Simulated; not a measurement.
# AlGa$_{3}$N$_{4}$: phonon calculation (part 2 of 2)

Continued. System: AlGa$_{3}$N$_{4}$ (P-43m, 8 atoms in the cell). Method: DFT LDA, scalar-relativistic, plane waves, PAW, no spin polarisation; cutoff 420 eV, 6×6×6 k-mesh, fixed occupations. The structure derives from a Materials Project entry. It belongs to a series of runs on one base structure; here: phonon dispersion, density of states and thermodynamics.

Geometry of the input (Å; fractional positions):
```
4.4270  0.0000  0.0000
0.0000  4.4270  0.0000
0.0000  0.0000  4.4270
Al 0.0000  0.0000  0.0000
Ga 0.5000  0.5000  0.0000
Ga 0.5000  0.0000  0.5000
Ga 0.0000  0.5000  0.5000
N  0.7548  0.7548  0.2452
N  0.7548  0.2452  0.7548
N  0.2452  0.7548  0.7548
N  0.2452  0.2452  0.2452
```

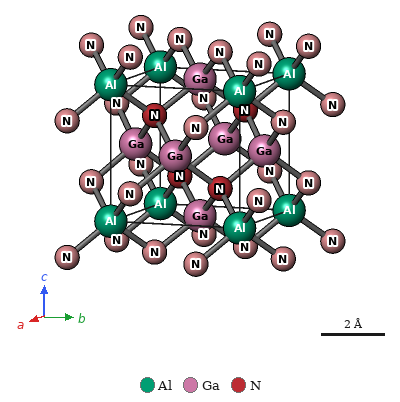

The structure (ball-and-stick view of the cell of the calculation, seen slightly off an axis; neighbours outside the cell are drawn fainter). An atom can appear more than once, as a periodic image.

What the program printed, continued:
```
  k-point 111: bands = ["-5.7694", "-5.5699", "-5.5699", "-5.5699", "-4.2291", "-4.2291", "-4.2291", "-4.1499", "-4.1499", "-4.0240", "-4.0240", "-4.0240", "-3.9175", "-3.9175", "-3.9175", "-2.9143", "-2.9143", "-2.9143", "-2.4195", "1.9549", "1.9549", "1.9549", "2.6015", "8.0557", "8.0557", "8.0557", "8.2907", "8.2907", "8.3689", "8.3689", "8.3689", "14.1811", "14.1811", "14.1811", "15.4584", "18.1145", "18.1145", "18.1145", "18.5283"]
--- Phonons (Γ-DFPT): 4 representative perturbations + reference, on 112 of 216 k-points (Σ response iterations 12) ---
  k mesh reduced under 1 symmetry operation, with k and −k counted as one. Each operation leaves every solved perturbation unchanged. A smaller set is not considered because the run solves the response to a homogeneous field
  ASR residual: 1.677e-5 → 0.000e0 eV/Å²; symmetrization residual: 1.088e-5 eV/Å²
  ASR residual per site (eV/Å²): 1.58e-5 1.68e-5 1.68e-5 1.68e-5 9.25e-6 9.25e-6 9.25e-6 9.25e-6
  Γ frequencies (cm⁻¹): 0.00 0.00 0.00 194.10 194.10 194.10 238.30 238.30 238.30 417.99 417.99 417.99 575.20 575.20 575.20 611.37 611.37 611.37 666.83 666.83 666.83 690.58 690.58 708.63
  ε∞ (high-frequency dielectric tensor):
        5.384598     0.000000    -0.000000
        0.000000     5.384598    -0.000000
       -0.000000    -0.000000     5.384598
  ε⁰ (static dielectric tensor: ions relaxed, cell fixed):
        9.554637     0.000000     0.000000
        0.000000     9.554637    -0.000000
        0.000000    -0.000000     9.554637
  ε⁰ − ε∞ (ionic part):
        4.170039     0.000000     0.000000
        0.000000     4.170039    -0.000000
        0.000000    -0.000000     4.170039
  softest optical mode at Γ: 194.10 cm⁻¹; the repairs (sum rule, projections) moved no ω² at Γ by more than (2.32 cm⁻¹)²
  Born effective charges Z* (e; rows j = field, columns β = displacement):
    site 0:
         2.56888    0.00000    0.00000
        -0.00000    2.56888   -0.00000
         0.00000   -0.00000    2.56888
    site 1:
         2.56834   -0.00000    0.00000
        -0.00000    2.56834   -0.00000
         0.00000   -0.00000    2.67916
    site 2:
         2.56834    0.00000    0.00000
        -0.00000    2.67916   -0.00000
         0.00000   -0.00000    2.56834
    site 3:
         2.67916    0.00000    0.00000
        -0.00000    2.56834   -0.00000
         0.00000   -0.00000    2.56834
    site 4:
        -2.59618    0.05541   -0.05541
         0.05541   -2.59618   -0.05541
        -0.05541   -0.05541   -2.59618
    site 5:
        -2.59618   -0.05541    0.05541
        -0.05541   -2.59618   -0.05541
         0.05541   -0.05541   -2.59618
    site 6:
        -2.59618   -0.05541   -0.05541
        -0.05541   -2.59618    0.05541
        -0.05541    0.05541   -2.59618
    site 7:
        -2.59618    0.05541    0.05541
         0.05541   -2.59618    0.05541
         0.05541    0.05541   -2.59618
  Z* charge neutrality: 1.199e-3 e pre-enforcement
  solved inside a basis spanned on kpoints, on 6×6×6 k-points, its susceptibility summed on 10×10×10: ε∞ is read to err by 1.9e-2, Z* by 1.4e-2 e (field_mesh: kpoints solves on kpoints); Z* is corrected for what the basis lacks
  optical modes at Γ without the LO–TO term, one row a degenerate level:
      ω (cm⁻¹)  modes    IR ((D/Å)²/amu)
        194.10      3             0.0000
        238.30      3             0.3451
        417.99      3             5.4584
        575.20      3           130.8257
        611.37      3             0.0000
        666.83      3            33.8612
        690.58      2             0.0000
        708.63      1             0.0000
  optical modes at Γ + LO–TO along q̂ = [1.0000, 0.0000, 0.0000]:
      ω (cm⁻¹)  modes    IR ((D/Å)²/amu)
        194.10      3             0.0000
        238.30      2             0.2300
        238.87      1             0.0308
        417.99      2             3.6390
        421.96      1             0.2894
        575.20      2            87.2171
        611.37      3             0.0000
        640.99      1             2.8684
        666.83      2            22.5741
        690.58      2             0.0000
        708.63      1             0.0000
        787.72      1            53.6415
  optical modes at Γ + LO–TO along q̂ = [0.0000, 1.0000, 0.0000]:
      ω (cm⁻¹)  modes    IR ((D/Å)²/amu)
        194.10      3             0.0000
        238.30      2             0.2300
        238.87      1             0.0308
        417.99      2             3.6390
        421.96      1             0.2894
        575.20      2            87.2171
        611.37      3             0.0000
        640.99      1             2.8684
        666.83      2            22.5741
        690.58      2             0.0000
        708.63      1             0.0000
        787.72      1            53.6415
  optical modes at Γ + LO–TO along q̂ = [0.0000, 0.0000, 1.0000]:
      ω (cm⁻¹)  modes    IR ((D/Å)²/amu)
        194.10      3             0.0000
        238.30      2             0.2300
        238.87      1             0.0308
        417.99      2             3.6390
        421.96      1             0.2894
        575.20      2            87.2171
        611.37      3             0.0000
        640.99      1             2.8684
        666.83      2            22.5741
        690.58      2             0.0000
        708.63      1             0.0000
        787.72      1            53.6415
--- Phonons (arbitrary-q DFPT): 4 irreducible q on the 2×2×2 mesh ---
  q = [0.0000, 0.0000, 0.0000] (star 1, of the zone-centre solve; hermiticity 8.24e-7, symmetrization 3.24e-7): -0.00 0.00 0.00 194.10 194.10 194.10 238.30 238.30 238.30 417.99 417.99 417.99 575.20 575.20 575.20 611.37 611.37 611.37 666.83 666.83 666.83 690.58 690.58 708.63
  q = [0.0000, 0.0000, -0.5000] (star 3, 9 solved perturbations in 580 linear systems a pass and spin channel, the states on 112 of 216 k-point pairs; hermiticity 1.33e-7, symmetrization 4.80e-13): 152.75 152.75 172.82 172.82 213.12 226.21 233.07 266.50 266.50 352.97 386.53 386.53 587.25 587.25 611.84 611.84 636.50 651.93 666.89 666.89 682.00 691.77 727.16 779.98
  q = [0.0000, -0.5000, -0.5000] (star 3, 9 solved perturbations in 580 linear systems a pass and spin channel, the states on 112 of 216 k-point pairs; hermiticity 2.20e-7, symmetrization 3.80e-13): 149.18 150.98 171.30 171.30 216.41 221.65 221.65 273.65 285.16 364.93 380.95 380.95 573.34 578.34 604.42 604.42 638.25 640.69 667.66 667.66 707.05 707.11 707.11 745.68
  q = [-0.5000, -0.5000, -0.5000] (star 1, 4 solved perturbations in 212 linear systems a pass and spin channel, the states on 112 of 216 k-point pairs; hermiticity 4.53e-8, symmetrization 1.39e-12): 136.97 136.97 136.97 141.55 141.55 176.12 176.12 176.12 340.27 425.12 425.12 425.12 571.90 571.90 571.90 573.68 573.68 647.65 647.65 647.65 704.29 704.29 704.29 718.30
  sum rule: each row above includes the acoustic sum rule's correction from the zone centre's row sums; it moved no ω² by more than (0.57 cm⁻¹)²
  mesh force constants: q→R imaginary residual 6.59e-18; ASR residual 1.677e-5 → 0.000e0 eV/Å²; symmetrization residual 1.776e-14 eV/Å²
  interpolated dispersion: 51 rows × 24 modes
  density of states and harmonic sums: on the 14×14×14 q-mesh, interpolated from the force constants of a 2×2×2 supercell (with the dipole–dipole term)
  largest difference from the sums on the solved wave vectors: F 6.95e-2 eV, S 1.02e-4 and C_V 3.18e-5 eV/K
  zero-point energy: 0.668029 eV/cell   skipped modes (ω ≤ 0): 3   left out of the sums: 4.56e-5 of the cell's modes: C_V's classical limit lies that fraction below 3 k_B per atom; for a crystal, a wire or a layer, F and S can be off by more, and a phonons.interpolated_qmesh denser along its periods is the remedy for the sampling
```

File phthermo.tsv:
```
# format = dft-phthermo/1
# interpolated_qmesh = 14 14 14
# force_constants_supercell = 2 2 2
# non_analytic_term = included (the dipole-dipole term of the run's Born effective charges and high-frequency dielectric tensor (where they are solved with the displacements' responses and are means over more operations than the force constants, of those that the k mesh gives, averaged as the force constants are; where they are of points inside a basis, what they differ from the k mesh's own by stays in what lies between the sampled wave vectors) is in the interpolated dynamical matrix, and no dipole-quadrupole or higher term is, so what lies between sampled wave vectors stays as converged as the mesh, the term itself as its tensors are in theirs, and near GAMMA the transverse optical and acoustic branches of a crystal with a site that is no centre of inversion can stay off; a row of a path at GAMMA holds the limit along its piece of the path (the whole path, where it does not jump; a piece that never leaves GAMMA stands at zero macroscopic field), a row of a mesh at GAMMA stands at zero macroscopic field with that point's weight, and on a cell with vacuum the term is the periodic stack's, or with phonons.isolated the sheet's or wire's own, and can move a branch further from a solve)
# zero_point_energy_ev = 6.6802900724e-1
# n_skipped_modes = 3
# share_of_modes_left_out = 4.5553935860e-5
# rigid_motions_known_by = declared
# t_k	f_vib_ev	s_ev_per_k	c_v_ev_per_k
0.0000	6.6802900724e-1	0.0000000000e0	0.0000000000e0
100.0000	6.6141123369e-1	2.2699834770e-4	4.5828482587e-4
200.0000	6.1434197731e-1	7.2128724674e-4	1.0097965811e-3
300.0000	5.1742752389e-1	1.2103402489e-3	1.3978605035e-3
400.0000	3.7406754001e-1	1.6469666217e-3	1.6278481332e-3
500.0000	1.8996493367e-1	2.0260206175e-3	1.7631428839e-3
600.0000	-2.9481202645e-2	2.3554265490e-3	1.8465303078e-3
700.0000	-2.7977511917e-1	2.6444185755e-3	1.9006763835e-3
800.0000	-5.5727888979e-1	2.9007718240e-3	1.9375102124e-3
900.0000	-8.5904573917e-1	3.1305662325e-3	1.9635747234e-3
1000.0000	-1.1826641456e0	3.3384858861e-3	1.9826384713e-3
```

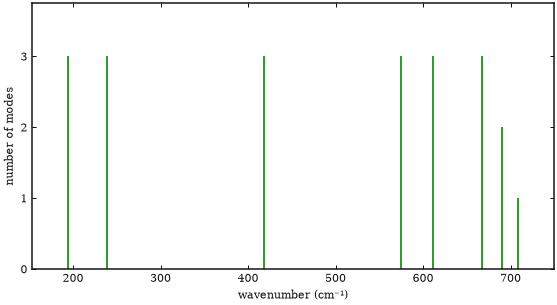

Optical phonons at the zone centre (no LO–TO term); neighbouring modes closer than 3 cm⁻¹ are counted in one stick. 21 modes from 194 to 709 cm⁻¹, none imaginary.

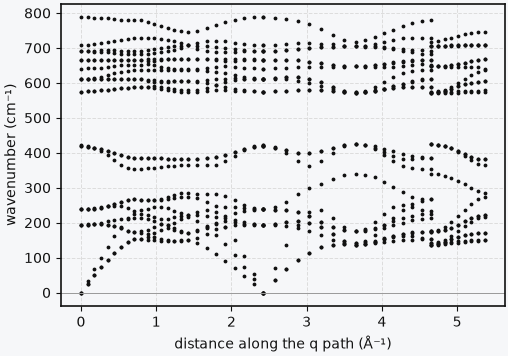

Phonon frequencies along the path of the input (imaginary ones negative). The highest is 788 cm⁻¹; no branch is clearly imaginary on this path.

Key numbers:

- outcome: converged
- space group (tolerance 0.01 Å): P-43m (215)
- electrons treated: 62
- free energy: −13136.0548 eV
- Fermi energy: 9.077 eV
- gap on the k-point mesh: 2.56 eV
- ε∞ (xx, yy, zz): 5.38, 5.38, 5.38
- Born charges (mean of the diagonal): all 3 Ga atoms (2.61 e); all 4 N atoms (−2.60 e); Al1 (2.57 e)
- wall time: 4.6 min (CPU time 18 min)
- peak memory: 1.8 GiB

Notes:

Notes on the run: the k-point mesh is coarse for the field response.

Hardware: 4 threads of Arm Neoverse V1. The host was shared, and the program was a development build.
